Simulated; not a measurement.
# Energy of CrB along an even scaling of the cell

System: CrB (4 atoms in the cell).
Method: Kohn-Sham DFT of a periodic cell, LDA, all-electron LAPW, scalar-relativistic, spin-polarised.

The 7 runs differ only in the geometry, by an even scaling of the cell at fixed fractional positions. The structure derives from an entry of the Crystallography Open Database.

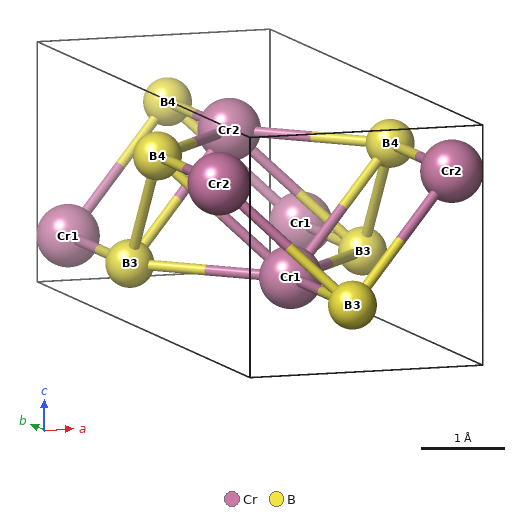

Figure 1. The structure of run 4 (ball-and-stick view of the cell 2 times as large as that of the calculation, set on its symmetry axes, seen slightly off an axis; atoms are numbered from 1 in the order of the input).

**Input of run 4**
```yaml
crystal:
  lattice:
    - [1.4845, -3.929, 0.0]
    - [1.4845, 3.929, 0.0]
    - [0.0, 0.0, 2.932]
  atoms:
    - { symbol: Cr, position: [0.1445, 0.8555, 0.25], spin: 3.0 }
    - { symbol: Cr, position: [0.8555, 0.1445, 0.75], spin: 3.0 }
    - { symbol: B, position: [0.435, 0.565, 0.25] }
    - { symbol: B, position: [0.565, 0.435, 0.75] }
kpoints:
  mp_grid: { grid: [10, 10, 9] }
scf:
  occupations: { method: fermi_dirac, width: 0.05 }
hamiltonian:
  xc: lda
  pseudopotentials: { kind: all_electron, lapw: { basis_error: 0.002 } }
magnetization:
  spin_polarized: true
output:
  forces: true
  stress: true
  eigenvalues: true
```

Command:
```bash
dft run input.yaml --threads 4 --pin off --max-ram 12288MiB --backend cpu --events-out ev --progress --plain --runs-dir out
```

Run 6 differs from it as follows:
```diff
-    - [1.4845, -3.929, 0.0]
-    - [1.4845, 3.929, 0.0]
-    - [0.0, 0.0, 2.932]
+    - [1.504035135, -3.9807032976, 0.0]
+    - [1.504035135, 3.9807032976, 0.0]
+    - [0.0, 0.0, 2.970583372]
```

**Results, with one run withheld**

| run | volume per atom (Å³) | free energy per atom, from the lowest run given (meV) | pressure (GPa) |
| --- | --- | --- | --- |
| 1 | 8.038 | 0.00 | −3.26 |
| 2 | 8.209 | 7.08 | −9.90 |
| 3 | 8.380 | 20.88 | −15.85 |
| 4 | 8.551 | 40.71 | −21.19 |
| 5 | 8.722 | 65.93 | −25.98 |
| 6 | 8.893 | ? | ? |
| 7 | 9.064 | 130.38 | −34.11 |

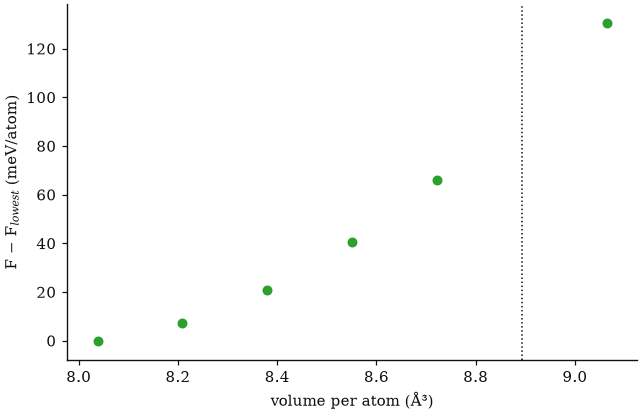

Figure 2. Free energy per atom of the runs given; the dotted line marks run 6.

What should run 6 give?

A cubic polynomial in V^(−2/3) (the Birch–Murnaghan form), fitted to the 6 runs given, misses them by under 0.01 meV per atom. With x = V^(−2/3) − 0.24042 Å⁻², it reads F = 32.132 − 6322.7 x + 3.0266e+05 x² + 90801 x³ (meV per atom). At run 6 it gives 95.99 meV per atom, and the run itself gives 95.98. The slope of the fit gives a pressure −dF/dV of −30.27 GPa there, and the run prints −30.26 GPa. The fit has no minimum inside this range.

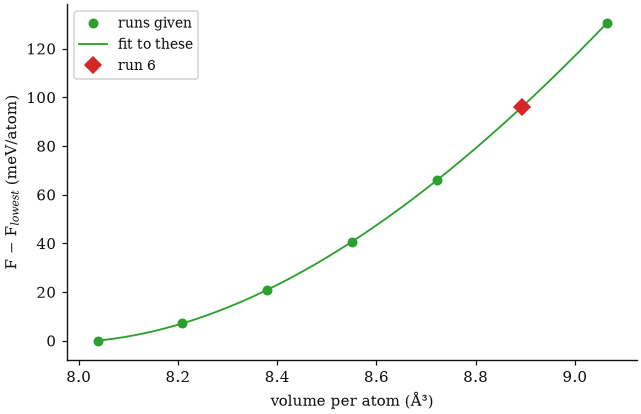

Figure 3. The fit and the withheld run.

**Output, shortened to warnings, some set-up lines, iterations and results (run 6)**
```
WARN: the starting moments were not kept: the SCF closed with an absolute magnetisation of 1.2e-6 μB, where they sum to 6 μB in size (2 sites). That is at most 0.1 of that sum. Measured as dr2_m measures the in/out step, that magnetisation stands 1.6e-13 eV from none, at or under the dr2_threshold of 1.0e-7 eV: it is no larger than a step whose dr2_m would equal this threshold. The system may …
Basis set: ecut = 267.2382059242972 eV, 341 PW (Γ), FFT grids on a1+a2, a2, a3, exchange–correlation at level 2
Symmetry: 8 space group operations
k-points: 155 of 900
Initial density: superposition of atomic densities (chi_scale 0.1, normalization cell)
[...]
SCF iter   1: F=—  HF=-58423.609590 eV  |F-HF|=—  |Δ(HF+E_count)|=         —  Δρ=1.24e-1 (↑1.24e-1 ↓7.32e-2)  dr2=5.91e0  dr2_m=2.47e0  M=0.900 μB ∫|m|=0.989 μB  β_m=0.30  …
SCF iter   2: F=—  HF=-58424.366235 eV  |F-HF|=—  |Δ(HF+E_count)|=   7.57e-1  Δρ=7.12e-2 (↑7.12e-2 ↓5.29e-2)  dr2=9.28e-1  dr2_m=1.16e0  M=0.954 μB ∫|m|=1.039 μB  β_m=0.45  …
SCF iter   3: F=—  HF=-58424.601111 eV  |F-HF|=—  |Δ(HF+E_count)|=   2.35e-1  Δρ=4.66e-2 (↑4.66e-2 ↓2.61e-2)  dr2=9.77e-1  dr2_m=3.28e-1  M=0.436 μB ∫|m|=0.506 μB  β_m=0.51  …
SCF iter   4: F=—  HF=-58424.526692 eV  |F-HF|=—  |Δ(HF+E_count)|=   7.44e-2  Δρ=3.54e-3 (↑3.54e-3 ↓2.62e-3)  dr2=1.51e-2  dr2_m=9.47e-4  M=0.097 μB ∫|m|=0.146 μB  β_m=0.75  …
SCF iter   5: F=—  HF=-58424.537381 eV  |F-HF|=—  |Δ(HF+E_count)|=         —  Δρ=1.16e-3 (↑9.95e-4 ↓1.16e-3)  dr2=7.13e-4  dr2_m=1.23e-4  M=0.003 μB ∫|m|=0.016 μB  β_m=0.88  …
SCF iter   6: F=—  HF=-58424.541340 eV  |F-HF|=—  |Δ(HF+E_count)|=   3.96e-3  Δρ=4.40e-4 (↑4.40e-4 ↓3.09e-4)  dr2=9.91e-5  dr2_m=2.14e-5  M=-0.008 μB ∫|m|=0.009 μB  β_m=0.90  …
SCF iter   7: F=—  HF=-58424.541416 eV  |F-HF|=—  |Δ(HF+E_count)|=   7.58e-5  Δρ=1.03e-4 (↑7.83e-5 ↓1.03e-4)  dr2=1.33e-5  dr2_m=4.07e-7  M=-0.001 μB ∫|m|=0.002 μB  β_m=0.95  …
SCF iter   8: F=—  HF=-58424.541414 eV  |F-HF|=—  |Δ(HF+E_count)|=   2.38e-6  Δρ=4.62e-5 (↑4.62e-5 ↓3.20e-5)  dr2=2.77e-6  dr2_m=1.10e-7  M=0.001 μB ∫|m|=0.001 μB  β_m=0.89  …
SCF iter   9: F=—  HF=-58424.541413 eV  |F-HF|=—  |Δ(HF+E_count)|=   2.40e-7  Δρ=8.69e-6 (↑8.69e-6 ↓6.72e-6)  dr2=8.02e-8  dr2_m=8.02e-9  M=0.000 μB ∫|m|=0.000 μB  β_m=0.82  …
SCF iter  10: F=—  HF=-58424.541413 eV  |F-HF|=—  |Δ(HF+E_count)|=   3.17e-9  Δρ=1.84e-6 (↑1.61e-6 ↓1.84e-6)  dr2=2.08e-9  dr2_m=5.37e-10  M=-0.000 μB ∫|m|=0.000 μB  β_m=0.91 …
SCF iter  11: F=—  HF=-58424.541413 eV  |F-HF|=—  |Δ(HF+E_count)|=  5.38e-10  Δρ=6.21e-7 (↑5.88e-7 ↓6.21e-7)  dr2=1.78e-10  dr2_m=8.56e-11  M=-0.000 μB ∫|m|=0.000 μB  …
SCF iter  12: F=—  HF=-58424.541413 eV  |F-HF|=—  |Δ(HF+E_count)|=  1.31e-10  Δρ=8.78e-8 (↑8.27e-8 ↓8.78e-8)  dr2=1.25e-11  dr2_m=2.41e-13  M=0.000 μB ∫|m|=0.000 μB  β_m=0.86 …
SCF iter  13: F=-58424.541413 eV  HF=-58424.541413 eV  |F-HF|=2.18e-11  |Δ(HF+E_count)|=  5.82e-11  Δρ=4.79e-8 (↑4.79e-8 ↓2.85e-8)  dr2=2.49e-12  dr2_m=7.04e-14  M=0.000 μB …
SCF 1 converged in 13 iterations: F = -58424.541413 eV  dr2 = 2.49e-12
WARN: the starting moments were not kept: the SCF closed with an absolute magnetisation of 1.2e-6 μB, where they sum to 6 μB in size (2 sites). That is at most 0.1 of that sum. Measured as dr2_m measures the in/out step, that magnetisation stands 1.6e-13 eV from none, at or under the dr2_threshold …
SCF converged after 13 iterations
Magnetization: 0.0000 μB (19.0000 up, 19.0000 down)
Absolute magnetization: 0.0000 μB (∫|ρ↑−ρ↓|)
Spin contamination: 0.0000 ħ² per cell (⟨S²⟩ above its minimum at these occupations)
Per-site moments (μB) at R_I (Å): [(5.704213066337616e-7, 1.293280963605258), (5.704213066337616e-7, 1.293280963605258), (-5.917396239674133e-8, 0.9051630805954706), (-5.917396239674133e-8, 0.9051630805954706)]
Free energy (F): -58424.541413 eV
Harris-Foulkes:  -58424.541413 eV  (|F-HF|=2.18e-11)
Internal energy: -58424.516434 eV  (E = F + TS)
E sigma→0 (E₀):  -58424.528924 eV
Entropy (-TS):   -0.024980 eV (-6.245 meV/atom)
Fermi energy:    17.094008 eV
--- Per-component energies (eV) ---
  E_band       = -911.409525
  E_kinetic    = 59030.471527
  E_xc         = -2752.986609
  E_electrostatic = -114702.001352  (all electrons and nuclei)
  E_smearing   = -0.024980  (= −TS)
  E_closure    = 0.000000  (closes the sum)
[...]
```

The program warns: some starting moments were not kept.

Cost: 7 timed runs behind this (LDA single point; inputs of 4 atoms) took 27 to 30 s of wall time each (median 29 s), on 4 threads of Arm Neoverse V2. The hosts were shared, so the times are rough. The program was a development build.
